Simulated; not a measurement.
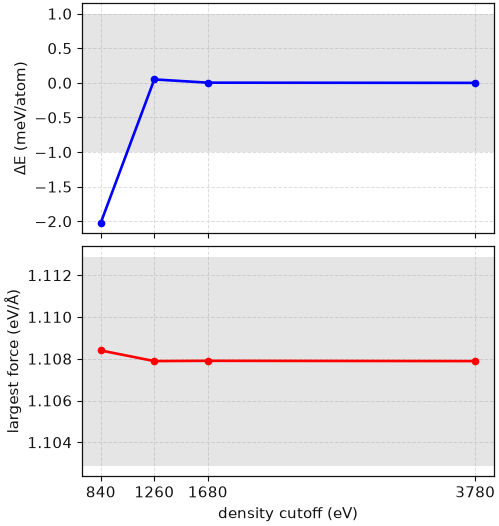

Convergence test: the density cutoff is varied and all else is held.
Ti$_{2}$O (P-3m1, 3 atoms in the cell); the program, DFT PBE, scalar-relativistic, plane waves, PAW; cutoff 420 eV, 18×18×10 k-mesh, Gaussian smearing of 0.1 eV.
ΔE is the free energy less its value at the largest setting, 3780 eV.
Dashed lines or grey bands mark the tolerance: 1 meV/atom and 0.005 eV/Å.
The atoms sit off their equilibrium sites.

Q: From which setting is the free energy converged to 1 meV/atom?

A: The free energy is within 1 meV/atom of the largest setting's value from 1260 eV on. It is off by −2 meV/atom at 840 eV.

Q: And the largest force, to 0.005 eV/Å?

A: The largest force is within 0.005 eV/Å of the largest setting's value at every setting shown, 840 eV included. The largest deviation is 0.0005 eV/Å.

Timing: 4 timed runs behind this (PBE single point; inputs of 3 atoms) took 15 to 46 s of wall time each, on one thread of Arm Neoverse V1 or Intel Xeon at 2.5 GHz (Skylake/Cascade Lake). The hosts were shared, and the program was a development build.
